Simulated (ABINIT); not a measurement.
## Positron calculation, with input and output: SnS (part 2 of 2)

SnS (Cmcm, 4 atoms in the cell); Kohn-Sham DFT of a periodic cell, LDA, JTH PAW LDA v2.0, no spin polarisation (ABINIT 10.8.3); cutoff 435.38 eV, 5×5×5 k-mesh, fermi-dirac of 0.05 eV. The structure derives from an entry of the Crystallography Open Database.

Geometry of the input (Å; fractional positions):
```
2.0740  -5.7400  0.0000
2.0740  5.7400  0.0000
0.0000  0.0000  4.1770
Sn 0.1200  0.8800  0.7500
Sn 0.8800  0.1200  0.2500
S  0.3490  0.6510  0.7500
S  0.6510  0.3490  0.2500
```

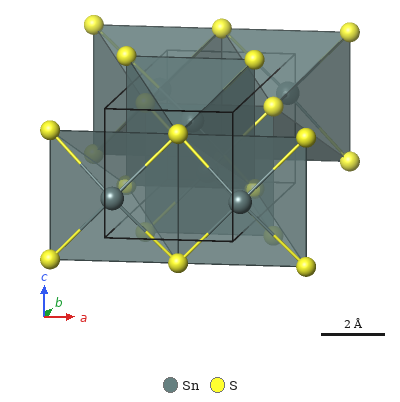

Figure 1. The input geometry (polyhedral view of the cell 2 times as large as that of the calculation, set on its symmetry axes, seen slightly off an axis; polyhedra are completed across the faces of the cell).

The program's output, continued:
```
 cartesian forces (eV/Angstrom) at end:
    1      0.00000000000000    -0.56796331451976     0.00000000000000
    2      0.00000000000000     0.56796331451976    -0.00000000000000
    3     -0.00000000000000     0.15038356541288    -0.00000000000000
    4     -0.00000000000000    -0.15038356541288    -0.00000000000000
 frms,max,avg= 2.3986022E-01 5.6796331E-01   0.000E+00  0.000E+00  0.000E+00 e/A
 length scales=  1.000000000000  1.000000000000  1.000000000000 bohr
              =  0.529177210544  0.529177210544  0.529177210544 angstroms
 Fermi (or HOMO) energy (hartree) =   0.19791   Average Vxc (hartree)=  -0.37097
 Eigenvalues (hartree) for nkpt=  27  k points:
 kpt#   1, nband= 24, wtk=  0.00800, kpt=  0.0000  0.0000  0.0000 (reduced coord)
  -0.59092   -0.59087   -0.59014   -0.59005   -0.58994   -0.58940   -0.58851   -0.58844
  -0.58822   -0.58685   -0.30453   -0.24091   -0.03320   -0.02137    0.02192    0.06004
   0.07633    0.10720    0.12503    0.16652    0.32643    0.32676    0.33404    0.34569
      occupation numbers for kpt#   1
   2.00000    2.00000    2.00000    2.00000    2.00000    2.00000    2.00000    2.00000
   2.00000    2.00000    2.00000    2.00000    2.00000    2.00000    2.00000    2.00000
   2.00000    2.00000    2.00000    2.00000    0.00000    0.00000    0.00000    0.00000
 prteigrs : prtvol=0 or 1, do not print more k-points.

--- !EnergyTerms
iteration_state     : {dtset: 1, }
comment             : Components of total free energy in Hartree
kinetic             :  3.22602176720805E+01
hartree             :  5.46146630917692E+01
xc                  : -2.09299081082017E+01
Ewald energy        : -1.12436814349368E+02
psp_core            :  3.27715062314079E+00
local_psp           : -1.53429277530530E+02
PAW spherical_terms :  3.61127575350508E+01
internal            : -1.60531211066059E+02
'-kT*entropy'       : -2.60082544707326E-07
total_energy        : -1.60531211326141E+02
total_energy_eV     : -4.36827679593083E+03
...

--- !EnergyTermsDC
iteration_state     : {dtset: 1, }
comment             : '"Double-counting" decomposition of free energy'
band_energy         : -1.18695044005131E+01
Ewald energy        : -1.12436814349368E+02
psp_core            :  3.27715062314079E+00
xc_dc               : -5.88625669919499E+01
PAW spherical_terms :  1.93605268206505E+01
internal            : -1.60531208298040E+02
'-kT*entropy'       : -2.60082544707326E-07
total_energy_dc     : -1.60531208558122E+02
total_energy_dc_eV  : -4.36827672060919E+03
...

--- !EnergyTermsWithPAWCore
iteration_state     : {dtset: 1, }
comment             : 'Components of total free energy, including PAW core contributions'
Total energy        : -1.31401208470248E+04
Total energy DC     : -1.31401208442568E+04
Total energy (eV)   : -3.57560903687259E+05
Total energy DC (eV): -3.57560903611937E+05
...

 Cartesian components of stress tensor (hartree/bohr^3)
  sigma(1 1)=  2.23164319E-04  sigma(3 2)=  0.00000000E+00
  sigma(2 2)=  1.76241087E-04  sigma(3 1)=  0.00000000E+00
  sigma(3 3)=  2.26202706E-04  sigma(2 1)=  0.00000000E+00

-Cartesian components of stress tensor (GPa)         [Pressure= -6.1353E+00 GPa]
- sigma(1 1)=  6.56572095E+00  sigma(3 2)=  0.00000000E+00
- sigma(2 2)=  5.18519179E+00  sigma(3 1)=  0.00000000E+00
- sigma(3 3)=  6.65511339E+00  sigma(2 1)=  0.00000000E+00

================================================================================
== DATASET  2 ==================================================================

--- !DatasetInfo
iteration_state: {dtset: 2, }
dimensions: {natom: 4, nkpt: 1, mband: 1, nsppol: 1, nspinor: 1, nspden: 1, mpw: 1022, }
cutoff_energies: {ecut:  16.0, pawecutdg:  32.0, }
electrons: {nelect:   1.00000000E+00, charge:   0.00000000E+00, occopt:   2.00000000E+00, tsmear:   1.00000000E-02, }
meta: {optdriver: 0, ionmov: 0, optcell: 0, iscf: 17, paral_kgb: 0, }
...

 mkfilename : getden/=0, take file _DEN from output of DATASET   1.

 Exchange-correlation functional for the present dataset will be:
  LDA: Perdew-Wang 92 LSD fit to Ceperley-Alder data - ixc=7
  J.P.Perdew and Y.Wang, PRB 45, 13244 (1992)

 Real(R)+Recip(G) space primitive vectors, cartesian coordinates (Bohr,Bohr^-1):
 R(1)=  3.9192920-10.8470280  0.0000000  G(1)=  0.1275741 -0.0460956  0.0000000
 R(2)=  3.9192920 10.8470280  0.0000000  G(2)=  0.1275741  0.0460956  0.0000000
 R(3)=  0.0000000  0.0000000  7.8933860  G(3)=  0.0000000  0.0000000  0.1266883
 Unit cell volume ucvol=  6.7113783E+02 bohr^3
 Angles (23,13,12)=  9.00000000E+01  9.00000000E+01  1.40267987E+02 degrees

 Coarse grid specifications (used for wave-functions):

 getcut: wavevector=  0.0000  0.0000  0.0000  ngfft=  45  45  30
         ecut(hartree)=     16.000   => boxcut(ratio)=   2.11073

 Fine grid specifications (used for densities):

 getcut: wavevector=  0.0000  0.0000  0.0000  ngfft=  60  60  45
         ecut(hartree)=     32.000   => boxcut(ratio)=   2.04295

--- Pseudopotential description ------------------------------------------------
- pspini: atom type   1  psp file is ./Sn.LDA_PW-JTH.xml
 Pseudopotential format is: paw10
 basis_size (lnmax)=  6 (lmn_size= 18), orbitals=   0   0   1   1   2   2
 Spheres core radius: rc_sph= 2.51086398
 Shapefunction is BESSEL type: shapef(r,l)=aa(1,l)*jl(q(1,l)*r)+aa(2,l)*jl(q(2,l)*r)
 Radius for shape functions =  1.40702157
 Compensation charge density is not taken into account in XC energy/potential

- pspini: atom type   2  psp file is ./S.LDA_PW-JTH.xml
 Pseudopotential format is: paw10
 basis_size (lnmax)=  4 (lmn_size=  8), orbitals=   0   0   1   1
 Spheres core radius: rc_sph= 1.90380259
 Shapefunction is SIN type: shapef(r)=[sin(pi*r/rshp)/(pi*r/rshp)]**2
 Radius for shape functions =  1.40128485
 Compensation charge density is not taken into account in XC energy/potential

--------------------------------------------------------------------------------

================================================================================

--- !BeginCycle
iteration_state: {dtset: 2, }
solver: {iscf: 17, nstep: 80, nline: 4, wfoptalg: 10, }
tolerances: {toldfe: 1.00E-09, }
...

     iter   Etot(hartree)      deltaE(h)  residm     nres2
 ETOT  1  -160.54268709936    -1.605E+02 1.271E+00 8.889E-01
 ETOT  2  -160.68776458989    -1.451E-01 3.318E-01 1.795E-01
 ETOT  3  -160.77066076169    -8.290E-02 1.254E+00 8.266E-02
 ETOT  4  -160.87863450322    -1.080E-01 5.087E-01 4.702E-02
 ETOT  5  -160.95007600924    -7.144E-02 8.033E-01 3.801E-02
 ETOT  6  -160.97358422834    -2.351E-02 7.598E-02 4.042E-02
 ETOT  7  -160.98174684587    -8.163E-03 5.958E-02 7.808E-02
 ETOT  8  -160.98474932786    -3.002E-03 1.244E-02 1.426E-02
 ETOT  9  -160.98566351438    -9.142E-04 9.623E-03 2.433E-02
 ETOT 10  -160.98607304075    -4.095E-04 1.581E-03 2.864E-02
 ETOT 11  -160.98623990816    -1.669E-04 1.482E-03 2.140E-02
 ETOT 12  -160.98630183940    -6.193E-05 2.545E-04 1.469E-02
 ETOT 13  -160.98632811607    -2.628E-05 2.384E-04 8.408E-03
 ETOT 14  -160.98633910766    -1.099E-05 4.584E-05 3.080E-03
 ETOT 15  -160.98634371631    -4.609E-06 3.948E-05 5.913E-05
 ETOT 16  -160.98634568582    -1.970E-06 7.576E-06 1.476E-05
 ETOT 17  -160.98634654166    -8.558E-07 6.818E-06 4.889E-06
 ETOT 18  -160.98634692137    -3.797E-07 1.338E-06 3.474E-06
 ETOT 19  -160.98634709278    -1.714E-07 1.257E-06 2.580E-07
 ETOT 20  -160.98634717068    -7.789E-08 2.489E-07 5.026E-08
 ETOT 21  -160.98634720664    -3.596E-08 2.519E-07 5.189E-07
 ETOT 22  -160.98634722346    -1.682E-08 5.055E-08 7.400E-08
 ETOT 23  -160.98634723131    -7.847E-09 5.386E-08 1.834E-08
 ETOT 24  -160.98634723499    -3.686E-09 1.091E-08 2.146E-08
 ETOT 25  -160.98634723677    -1.773E-09 1.197E-08 4.201E-10
 ETOT 26  -160.98634723759    -8.198E-10 2.443E-09 6.123E-10
 ETOT 27  -160.98634723799    -3.989E-10 2.721E-09 4.141E-11

 At SCF step   27, etot is converged :
  for the second time, diff in etot=  3.989E-10 < toldfe=  1.000E-09

--- !ResultsGS
iteration_state: {dtset: 2, }
comment   : Summary of ground state results
lattice_vectors:
- [  3.9192920, -10.8470280,   0.0000000, ]
- [  3.9192920,  10.8470280,   0.0000000, ]
- [  0.0000000,   0.0000000,   7.8933860, ]
lattice_lengths: [  11.53338,   11.53338,    7.89339, ]
lattice_angles: [ 90.000,  90.000, 140.268, ] # degrees, (23, 13, 12)
lattice_volume:   6.7113783E+02
convergence: {deltae: -3.989E-10, res2:  4.141E-11, residm:  2.721E-09, diffor:  0.000E+00, }
etotal    :  -1.60986347E+02
entropy   :   0.00000000E+00
fermie    :  -4.55138722E-01
cartesian_stress_tensor: null
pressure_GPa: null
xred      :
- [  1.2000E-01,   8.8000E-01,   7.5000E-01, Sn]
- [  8.8000E-01,   1.2000E-01,   2.5000E-01, Sn]
- [  3.4900E-01,   6.5100E-01,   7.5000E-01,  S]
- [  6.5100E-01,   3.4900E-01,   2.5000E-01,  S]
cartesian_forces: null
force_length_stats: {min: null, max: null, mean: null, }
...

 Integrated electronic density in atomic spheres:
 ------------------------------------------------
 Atom  Sphere_radius  Integrated_density
    1        2.51086          0.02982062
    2        2.51086          0.02982062
    3        1.90380          0.01200293
    4        1.90380          0.01200293

--------------------------------------------------------------------------------
 Results for electron-positron annihilation:

2 computations of positron lifetime have been performed (with different enhancement factors).

########## Lifetime computation 1

 # Zero-positron density limit of Arponen and Pajanne provided by Boronski & Nieminen
   Ref.: Boronski and R.M. Nieminen, Phys. Rev. B 34, 3820 (1986)
 # Enhancement factor of Boronski & Nieminen
   Ref.: Boronski and R.M. Nieminen, Phys. Rev. B 34, 3820 (1986)

 Positron lifetime                         (ps)   =  2.27369732E+02
 Positron lifetime with IPM for core elec. (ps)   =  2.28073076E+02
 Annihilation rate                         (ns-1) =  4.39812280E+00
 Annihilation rate with IPM for core elec. (ns-1) =  4.38455962E+00

 Annihilation rate core/valence decomposition:
   Core    contribution to ann.rate          (ns-1) =  1.14002359E-01
   Valence contribution to ann.rate          (ns-1) =  4.28412044E+00
   Core    contribution to ann.rate with IPM (ns-1) =  8.94498126E-02
   Valence contribution to ann.rate with IPM (ns-1) =  4.29510980E+00

 Annihilation rate PAW decomposition:
   Plane-wave contribution to ann.rate          (ns-1) =  4.40242273E+00
   Plane-wave valence contribution to ann.rate  (ns-1) =  4.31273640E+00
   On-site core contribution to ann.rate        (ns-1) =  2.43160255E-02
   On-site valence contribution to ann.rate     (ns-1) = -2.86159582E-02
   Plane-wave contribution to ann.rate with IPM (ns-1) =  4.36762337E+00
   Plane-wave core contrb. to ann.rate with IPM (ns-1) =  4.10240517E-02

########## Lifetime computation 2

 # Zero-positron density limit of Arponen and Pajanne provided by Boronski & Nieminen
   Ref.: Boronski and R.M. Nieminen, Phys. Rev. B 34, 3820 (1986)
 # Enhancement factor of Boronski & Nieminen IN THE RPA LIMIT
   Ref.: Boronski and R.M. Nieminen, Phys. Rev. B 34, 3820 (1986)

 Positron lifetime                         (ps)   =  2.07621652E+02
 Positron lifetime with IPM for core elec. (ps)   =  2.08205169E+02
 Annihilation rate                         (ns-1) =  4.81645334E+00
 Annihilation rate with IPM for core elec. (ns-1) =  4.80295473E+00

 Annihilation rate core/valence decomposition:
   Core    contribution to ann.rate          (ns-1) =  1.14105906E-01
   Valence contribution to ann.rate          (ns-1) =  4.70234743E+00
   Core    contribution to ann.rate with IPM (ns-1) =  8.94498126E-02
   Valence contribution to ann.rate with IPM (ns-1) =  4.71350492E+00

 Annihilation rate PAW decomposition:
   Plane-wave contribution to ann.rate          (ns-1) =  4.82089352E+00
   Plane-wave valence contribution to ann.rate  (ns-1) =  4.73106199E+00
   On-site core contribution to ann.rate        (ns-1) =  2.42743751E-02
   On-site valence contribution to ann.rate     (ns-1) = -2.87145550E-02
   Plane-wave contribution to ann.rate with IPM (ns-1) =  4.78617758E+00
   Plane-wave core contrb. to ann.rate with IPM (ns-1) =  4.10240517E-02

      (*) IPM=Independent particle Model

================================================================================

 ----iterations are completed or convergence reached----

 Mean square residual over all n,k,spin=   27.213E-10; max=  27.213E-10
 reduced coordinates (array xred) for    4 atoms
       0.120000000000      0.880000000000      0.750000000000
       0.880000000000      0.120000000000      0.250000000000
       0.349000000000      0.651000000000      0.750000000000
       0.651000000000      0.349000000000      0.250000000000
 rms dE/dt=  0.0000E+00; max dE/dt=  0.0000E+00; dE/dt below (all hartree)
    1       0.000000000000      0.000000000000      0.000000000000
    2       0.000000000000      0.000000000000      0.000000000000
    3       0.000000000000      0.000000000000      0.000000000000
    4       0.000000000000      0.000000000000      0.000000000000

 cartesian coordinates (angstrom) at end:
    1      2.07399999860681     4.36239999705983     3.13274999788985
    2      2.07399999860681    -4.36239999705983     1.04424999929662
    3      2.07399999860681     1.73347999883167     3.13274999788985
    4      2.07399999860681    -1.73347999883167     1.04424999929662
 length scales=  1.000000000000  1.000000000000  1.000000000000 bohr
              =  0.529177210544  0.529177210544  0.529177210544 angstroms
 Fermi (or HOMO) energy (hartree) =  -0.45514   Average Vxc (hartree)=  -0.32325
 Eigenvalues (hartree) for nkpt=   1  k points:
 kpt#   1, nband=  1, wtk=  1.00000, kpt=  0.0000  0.0000  0.0000 (reduced coord)
  -0.45514

--- !EnergyTerms
iteration_state     : {dtset: 2, }
comment             : Components of total free energy in Hartree
kinetic             :  7.25968365465284E-02
local_psp           : -7.76213103227071E-01
PAW spherical_terms :  3.17427707595297E-02
positronic          : -6.71873495921003E-01
electronic          : -1.60531208558122E+02
electron_positron_interaction:  2.16734182127820E-01
total_energy        : -1.60986347871915E+02
total_energy_eV     : -4.38066169227255E+03
...

--- !EnergyTermsDC
iteration_state     : {dtset: 2, }
comment             : '"Double-counting" decomposition of free energy'
band_energy         : -4.55138722289179E-01
PAW spherical_terms :  0.00000000000000E+00
electron_positron_dc: -2.16734139703094E-01
positronic          : -6.71872861992281E-01
electronic          : -1.60531208558122E+02
electron_positron_interaction:  2.16734182127820E-01
total_energy_dc     : -1.60986347237987E+02
total_energy_dc_eV  : -4.38066167502247E+03
...

== END DATASET(S) ==============================================================
================================================================================

 -outvars: echo values of variables after computation  --------
            acell      1.0000000000E+00  1.0000000000E+00  1.0000000000E+00 Bohr
           etotal1    -1.6053120856E+02
           etotal2    -1.6098634724E+02
            fcart1     8.2898361569E-19 -1.1045127938E-02  1.7169472160E-21
                       6.5169841299E-20  1.1045127938E-02 -1.7169472160E-21
                      -5.8775836620E-19  2.9244947294E-03 -0.0000000000E+00
                      -3.0639509080E-19 -2.9244947294E-03 -0.0000000000E+00
            fcart2     9.9999999999E+99  9.9999999999E+99  9.9999999999E+99
                       9.9999999999E+99  9.9999999999E+99  9.9999999999E+99
                       9.9999999999E+99  9.9999999999E+99  9.9999999999E+99
                       9.9999999999E+99  9.9999999999E+99  9.9999999999E+99
            rprim      3.9192919825E+00 -1.0847027955E+01  0.0000000000E+00
                       3.9192919825E+00  1.0847027955E+01  0.0000000000E+00
                       0.0000000000E+00  0.0000000000E+00  7.8933860226E+00
           strten1     2.2316431928E-04  1.7624108688E-04  2.2620270638E-04
                       0.0000000000E+00  0.0000000000E+00  0.0000000000E+00
           strten2     9.9999999999E+99  9.9999999999E+99  9.9999999999E+99
                       9.9999999999E+99  9.9999999999E+99  9.9999999999E+99
           xangst      2.0739999986E+00  4.3623999971E+00  3.1327499979E+00
                       2.0739999986E+00 -4.3623999971E+00  1.0442499993E+00
                       2.0739999986E+00  1.7334799988E+00  3.1327499979E+00
                       2.0739999986E+00 -1.7334799988E+00  1.0442499993E+00
             xred      1.2000000000E-01  8.8000000000E-01  7.5000000000E-01
                       8.8000000000E-01  1.2000000000E-01  2.5000000000E-01
                       3.4900000000E-01  6.5100000000E-01  7.5000000000E-01
                       6.5100000000E-01  3.4900000000E-01  2.5000000000E-01
 Calculation completed.
```

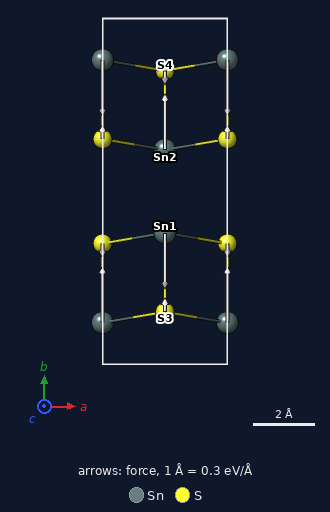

Figure 2. Forces on the atoms as white arrows (ball-and-stick view of the cell 2 times as large as that of the calculation, set on its symmetry axes, along the c axis; atoms are numbered from 1 in the order of the input). The largest act on Sn1, Sn2 (0.57 eV/Å). The geometry is not a stationary point of this energy.

Key numbers:

```tsv
quantity	value
outcome	converged
space group (tolerance 0.01 Å)	Cmcm (63)
electrons treated	40
free energy	−4368.2767 eV
positron lifetime (one of the program's estimates)	207.6 ps
Fermi energy of the self-consistent step	5.386 eV
gap on the k-point mesh	0.94 eV
pressure	−6.14 GPa
largest force (length of the vector)	0.568 eV/Å
hardware	1 thread of Arm Neoverse V1, 24 GiB of memory available, shared host
```

Notes:

Points of doubt noted for this run: cutoff too low for stress; PAW basis incomplete for positron. The cell is under a tension of 6.1 GPa at this level, so it is not at its volume of zero pressure.
